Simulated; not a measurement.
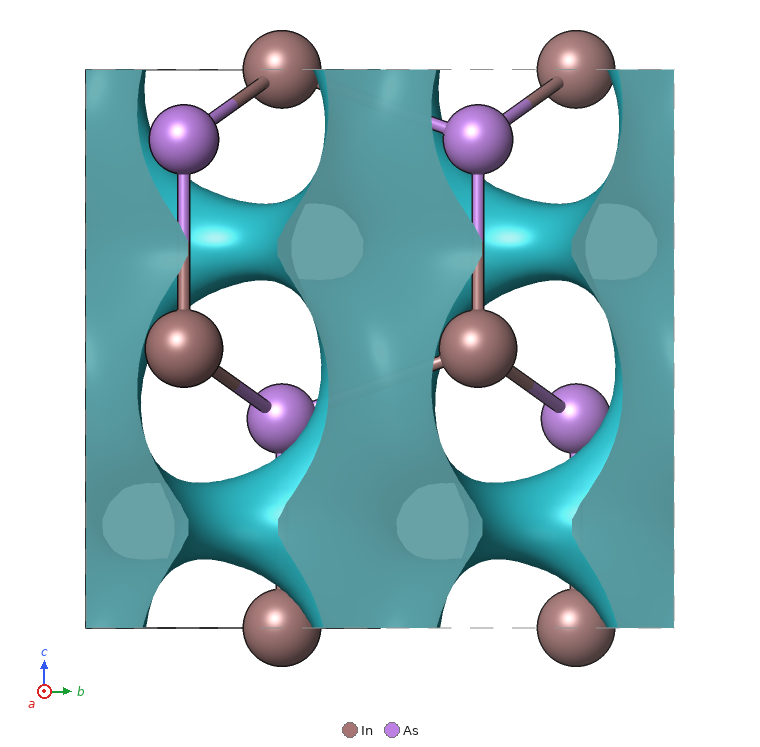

Crystal voids of InAs in space group P6_3mc: the teal surface encloses the regions where the procrystal electron density, the sum of the densities of spherically averaged neutral Hartree-Fock atoms, is below 0.01 e/bohr³ (2×2×1 cells, view along the a axis). No self-consistent density enters. Pale faces close the region where the drawn box cuts it. From Rb on the atoms have core potentials, so only their outer electrons count. The usual level for crystal voids is 0.002 e/bohr³; this crystal has almost no region below it, so a higher level is used, which marks the interstitial space of lowest density.

Origin of the cell: coordinates from a relaxation in a fixed cell with the program, DFT PBE, scalar-relativistic, plane waves, PAW.

```
In As
1.0
     4.31140    0.00000    0.00000
    -2.15570    3.73378    0.00000
     0.00000    0.00000    7.08879
In As
2 2
Direct
  0.66667 0.33333 0.50059
  0.33333 0.66667 0.00059
  0.66667 0.33333 0.87491
  0.33333 0.66667 0.37491
```

> What share of the cell is void by this measure?

The voids take about 30 % of the cell (34 Å³ of 114.1 Å³) and are bounded by about 67 Å² of surface per cell.

> Are the voids connected in the whole crystal?

Where they connect, they form a three-dimensional network.

> How low does the density fall, and where?

To about 0.0037 e/bohr³ near 0.00, 0.00, 0.19 (fractional), 2.8 Å from the nearest nucleus.

> At what density do the voids first join through the crystal?

At about 0.0055 e/bohr³, as one-dimensional channels along [001].

Cost: the PBE relaxation behind this (4 atoms in its input) took 25 s on one thread of Intel Xeon Platinum 8488C (Sapphire Rapids). The command was `dft run input.yaml --threads 1 --pin off --max-ram 2560MiB --backend cpu --events-out ev --progress --plain --runs-dir out`. The host was shared, and the program was a development build.
